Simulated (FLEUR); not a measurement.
**A series of single points on GaN**

System: GaN (F-43m, 2 atoms in the cell).
Method: Kohn-Sham DFT of a periodic cell, PBE, all-electron, no spin polarisation (FLEUR MaX-R8.1 (later development tree)).

The 7 runs differ only in the geometry, by an even scaling of the cell at fixed fractional positions. The structure derives from a Materials Project entry.

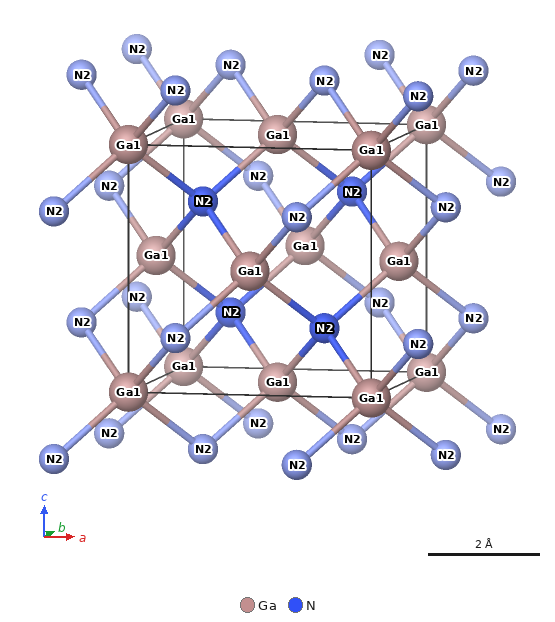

Figure 1. The structure of run 4 (ball-and-stick view of the cell 4 times as large as that of the calculation, set on its symmetry axes, seen at an oblique angle; neighbours outside the cell are drawn fainter; atoms are numbered from 1 in the order of the input).

### Input of run 4
```
<?xml version="1.0" encoding="UTF-8" standalone="no"?>
<fleurInput fleurInputVersion="0.39">
   <comment>
      GaN                                                                                                 
   </comment>
   <calculationSetup>
      <cutoffs Kmax="4.86" Gmax="15.1" GmaxXC="15.1" numbands="0"/>
      <scfLoop itmax="60" minDistance="0.00001" maxIterBroyd="15" imix="Anderson" alpha="0.05" precondParam="0.0" spinf="2.0" sdNocoIR="T"/>
      <coreElectrons ctail="T" frcor="F" kcrel="0" coretail_lmax="0"/>
      <xcFunctional name="pbe" relativisticCorrections="F"/>
      <magnetism jspins="1"/>
      <soc l_soc="F" theta="0.0" phi="0.0" spav="F"/>
      <expertModes spex="0" secvar="F"/>
      <geometryOptimization l_f="T" forcealpha="1.0" forcemix="BFGS" epsdisp="0.0005" epsforce="0.0002"/>
      <ldaU l_linMix="F" mixParam="0.05" spinf="1.0"/>
   </calculationSetup>
   <cell>
      <bzIntegration valenceElectrons="26.0" mode="hist" fermiSmearingEnergy="0.00183747">
         <kPointListSelection listName="default-1"/>
         <!-- k-points included here -->
         <xi:include xmlns:xi="http://www.w3.org/2001/XInclude" href="kpts.xml"> </xi:include>
      </bzIntegration>
      <!-- symmetry operations included here -->
      <xi:include xmlns:xi="http://www.w3.org/2001/XInclude" href="sym.xml"> </xi:include>
      <bulkLattice scale="1.0">
         <bravaisMatrix>
            <row-1>    0.0000000000000000     4.2584989697947204     4.2584989697947204</row-1>
            <row-2>    4.2584989697947204     0.0000000000000000     4.2584989697947204</row-2>
            <row-3>    4.2584989697947204     4.2584989697947204     0.0000000000000000</row-3>
         </bravaisMatrix>
      </bulkLattice>
   </cell>
   <atomSpecies>
      <species name="Gallium (Ga)" element="Ga" atomicNumber="31">
         <mtSphere radius="1.88" gridPoints="641" logIncrement="0.019"/>
         <atomicCutoffs lmax="8" lnonsphr="6"/>
         <electronConfig flipSpins="F">
            <coreConfig>(1s1/2) (2s1/2) (2p1/2) (2p3/2)</coreConfig>
            <valenceConfig>(3s1/2) (3p1/2) (3p3/2) (4s1/2) (3d3/2) (3d5/2) (4p1/2) (4p3/2)</valenceConfig>
            <stateOccupation state="(4p1/2)" spinUp="0.166667" spinDown="0.166667"/>
            <stateOccupation state="(4p3/2)" spinUp="0.333333" spinDown="0.333333"/>
         </electronConfig>
         <energyParameters s="4" p="4" d="3" f="4"/>
         <lo type="SCLO" l="0" n="3" eDeriv="0"/>
         <lo type="SCLO" l="1" n="3" eDeriv="0"/>
         <lo type="SCLO" l="1" n="3" eDeriv="1"/>
         <lo type="HELO" l="2" n="4" eDeriv="0"/>
         <lo type="HELO" l="2" n="4" eDeriv="1"/>
         <lo type="SCLO" l="3" n="4" eDeriv="2"/>
      </species>
      <species name="Nitrogen (N)" element="N" atomicNumber="7">
         <mtSphere radius="1.44" gridPoints="489" logIncrement="0.021"/>
         <atomicCutoffs lmax="8" lnonsphr="6"/>
         <electronConfig flipSpins="F">
            <coreConfig>(1s1/2)</coreConfig>
            <valenceConfig>(2s1/2) (2p1/2) (2p3/2)</valenceConfig>
            <stateOccupation state="(2p1/2)" spinUp="0.500000" spinDown="0.500000"/>
            <stateOccupation state="(2p3/2)" spinUp="1.000000" spinDown="1.000000"/>
         </electronConfig>
         <energyParameters s="2" p="2" d="3" f="4"/>
         <lo type="SCLO" l="0" n="2" eDeriv="2"/>
         <lo type="SCLO" l="1" n="2" eDeriv="2"/>
         <lo type="SCLO" l="2" n="3" eDeriv="2"/>
      </species>
   </atomSpecies>
   <atomGroups>
      <atomGroup species="Gallium (Ga)">
         <relPos label="                   1">.0000000000 .0000000000 .0000000000</relPos>
         <force calculate="T" relaxXYZ="TTT"/>
      </atomGroup>
      <atomGroup species="Nitrogen (N)">
         <relPos label="                   2">1.000/4.000 1.000/4.000 1.000/4.000</relPos>
         <force calculate="T" relaxXYZ="TTT"/>
      </atomGroup>
   </atomGroups>
   <output dos="F" band="F" slice="F">
      <checks vchk="F" cdinf="F"/>
      <bandDOS minEnergy="-.5*Htr" maxEnergy="0.5*Htr" sigma="0.015" storeEVData="T"/>
      <vacuumDOS vacdos="F" integ="F" star="F" nstars="0" locx1="0.0" locy1="0.0" locx2="0.0" locy2="0.0" nstm="0" tworkf="0.0"/>
      <unfoldingBand unfoldBand="F" supercellX="1" supercellY="1" supercellZ="1"/>
      <plotting iplot="0" polar="F">
         <plot TwoD="T" vec1="  1.0  0.0  0.0" vec2="  0.0  1.0  0.0" vec3="  0.0  0.0  1.0" zero="  0.0  0.0  0.0" file="plot"/>
      </plotting>
      <chargeDensitySlicing numkpt="0" minEigenval="0.0" maxEigenval="0.0" nnne="0" pallst="F"/>
      <specialOutput eonly="F"/>
      <moessbauerParams electricFieldGradient="T" isomerShift="T" coreHyperfine="T" valenceHyperfine="T"/>
      <magneticCircularDichroism mcd="F" energyLo="-10.0" energyUp="0.0"/>
   </output>
  <!-- We include the file relax.xml here to enable relaxations (see documentation) -->
  <xi:include xmlns:xi="http://www.w3.org/2001/XInclude" href="relax.xml"> <xi:fallback/> </xi:include>
</fleurInput>
```

Command:
```bash
inpgen -f crystal.txt -profile fastHighL; fleur_MPI
```

Lattice vectors (Å) and fractional positions of run 4:
```
   0.000000    2.253501    2.253501
   2.253501    0.000000    2.253501
   2.253501    2.253501    0.000000
Ga  0.000000  0.000000  0.000000
N   0.250000  0.250000  0.250000
```

Run 3 has the same physical settings and fractional positions; its lattice vectors (Å) are:
```
   0.000000    2.238376    2.238376
   2.238376    0.000000    2.238376
   2.238376    2.238376    0.000000
```

### Results, with one run withheld

| run | volume per atom (Å³) | free energy per atom, from the lowest run given (meV) | gap on the mesh (eV) |
| --- | --- | --- | --- |
| 1 | 10.757 | 53.08 | 2.13 |
| 2 | 10.986 | 30.33 | 2.00 |
| 3 | 11.215 | ? | ? |
| 4 | 11.444 | 4.39 | 1.73 |
| 5 | 11.673 | 0.00 | 1.61 |
| 6 | 11.902 | 0.65 | 1.48 |
| 7 | 12.131 | 5.88 | 1.36 |

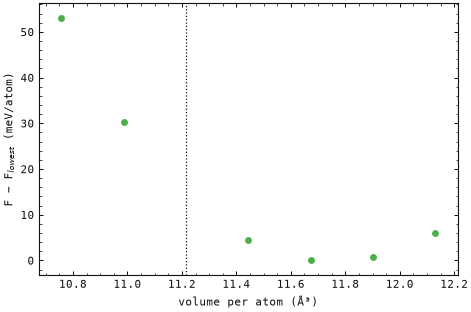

Figure 2. Free energy per atom of the runs given; the dotted line marks run 3.

Estimate the energy of run 3 from the others.

A cubic polynomial in V^(−2/3) (the Birch–Murnaghan form), fitted to the 6 runs given, misses them by under 0.01 meV per atom. With x = V^(−2/3) − 0.19668 Å⁻², it reads F = 3.7716 + 2508 x + 3.8408e+05 x² − 1.0311e+05 x³ (meV per atom). At run 3 it gives 14.31 meV per atom, and the run itself gives 14.15. The fit has its minimum at 11.756 Å³ per atom, where V d²F/dV² gives 175 GPa: the bulk modulus at this level, since symmetry fixes the shape and the positions. The gap on the mesh goes, without turning, from 2.13 eV in run 1 to 1.36 eV in run 7; run 3 has 1.86 eV. These are gaps of this functional on this mesh, which can miss the band edges; they aren't the measured gap.

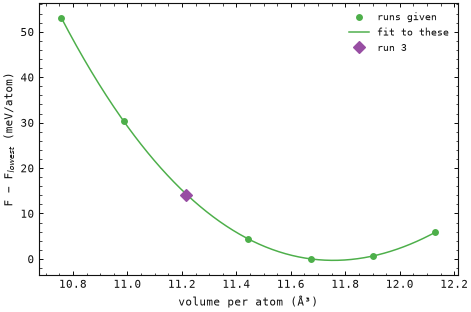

Figure 3. The fit and the withheld run.

### Output (run 3)
```
Welcome to FLEUR        (www.flapw.de)
      MaX-Release 8.1          (www.max-centre.eu)

 ========== k-point set info ==========
 Selected k-point list: default-1
 k-point list type: mesh
 10 x 10 x 10
 Number of k points: 47

 ------------Calculation Setup---------------------------
 Number of MPI-tasks      :            1
 Number of PE/node        :            1
 Number of OMP-threads    :            1
 Most efficient MPI parallelization for:
           1          47
 Additional eigenvalue parallelization possible
 Number of basis functions:          387
 Approximate size of matrices (H+S) per k-point:         0.004 GB
 --------------------------------------------------------

 Iteration:     1   Distance:      25.72288529 me/bohr^3

 Iteration:     2   Distance:      22.09248866 me/bohr^3

 Iteration:     3   Distance:       8.14159638 me/bohr^3

 Iteration:     4   Distance:       4.67875777 me/bohr^3

 Iteration:     5   Distance:       3.35156285 me/bohr^3

 Iteration:     6   Distance:       0.37835243 me/bohr^3

 Iteration:     7   Distance:       0.35472605 me/bohr^3

 Iteration:     8   Distance:       0.03750020 me/bohr^3

 Iteration:     9   Distance:       0.03130186 me/bohr^3

 Iteration:    10   Distance:       0.00359065 me/bohr^3

 Iteration:    11   Distance:       0.00160051 me/bohr^3

 Iteration:    12   Distance:       0.00034519 me/bohr^3

 Iteration:    13   Distance:       0.00006950 me/bohr^3

 Iteration:    14   Distance:       0.00003279 me/bohr^3

 Iteration:    15   Distance:       0.00000322 me/bohr^3

 ********************************************************************
 Run finished successfully
 Stop message:
   all done
 ********************************************************************
```

Wall times with 2 atoms in the input: PBE equation of state (6 runs), 45 to 54 s each; PBE single point, 71 s. They ran on one thread of Arm Neoverse V1. This isn't a like-for-like benchmark. The hosts were shared with other jobs, which can slow a run.
